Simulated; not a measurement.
Consider La$_{15}$GdSi$_{16}$ (cell with a defect).

```
Gd La Si
1.0
     6.88885    6.70558    0.00000
    -2.29628    6.70558   -6.65096
    -2.29628    6.70558    6.65096
Gd La Si
1 15 16
Direct
  0.36207 0.41552 0.66552
  0.86200 0.66873 0.91873
  0.36294 0.91789 0.16789
  0.86256 0.16912 0.41912
  0.13709 0.83033 0.58283
  0.63737 0.08222 0.83061
  0.13709 0.33283 0.08033
  0.63737 0.58061 0.33222
  0.22442 0.21056 0.46056
  0.72581 0.46008 0.71008
  0.22336 0.71007 0.96007
  0.72275 0.96238 0.21238
  0.27616 0.04003 0.78879
  0.77588 0.28945 0.03940
  0.27616 0.53879 0.29003
  0.77588 0.78940 0.53945
  0.45282 0.21359 0.14851
  0.95489 0.46320 0.39949
  0.45350 0.70944 0.65005
  0.95386 0.96332 0.90076
  0.04607 0.03706 0.10004
  0.54463 0.28953 0.35352
  0.04961 0.53691 0.60125
  0.54516 0.78586 0.84945
  0.04607 0.85004 0.28706
  0.54463 0.10352 0.53953
  0.04961 0.35125 0.78691
  0.54516 0.59945 0.03586
  0.45350 0.40005 0.95944
  0.95386 0.65076 0.21332
  0.45282 0.89851 0.46359
  0.95489 0.14949 0.71320
```

Spin-polarised.

All numbers below come from DFT PBE, scalar-relativistic, plane waves, PAW.

> Predict the valence pseudo-density, electron localisation function and spin density between the atoms.

La–Si (3.14 Å): ρ is about 0.19 e/Å³ halfway; the ELF peaks at about 0.80 in the valence shell of Si, 0.9 Å from its nucleus, and drops to about 0.15 between the two atoms.
The largest spin moments sit on Gd: +7.1 μB in one cell of 32 atoms: a single local moment. The cell of the calculation (32 atoms) carries 8.3 μB of net spin moment.

> Does the calculation give a band gap?

It is metallic or semimetallic at this level of theory: no gap opens.

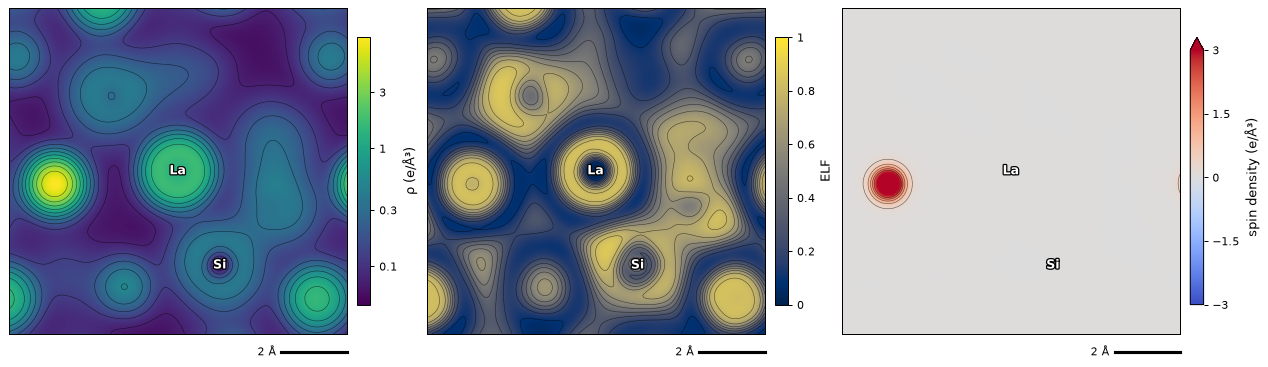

Computed valence pseudo-density, electron localisation function and spin density on the (010) plane of the calculation cell, in this order. Atoms just off the plane (Gd, 0.4 Å away, La, 0.7 Å away and Si, 0.6 Å away) can leave unmarked features too.

In a PAW calculation such maps are meaningful between the atoms, not at the nuclei.

The PBE relaxation behind this (32 atoms in its input) needed 4.9 min on 8 threads of Arm Neoverse V1, with a peak memory of 5.5 GiB. The command was `dft run input.yaml --threads 8 --pin off --max-ram 14336MiB --backend cpu --events-out ev --progress --plain --runs-dir out`. The host was shared, so the time is rough. The program was a development build.
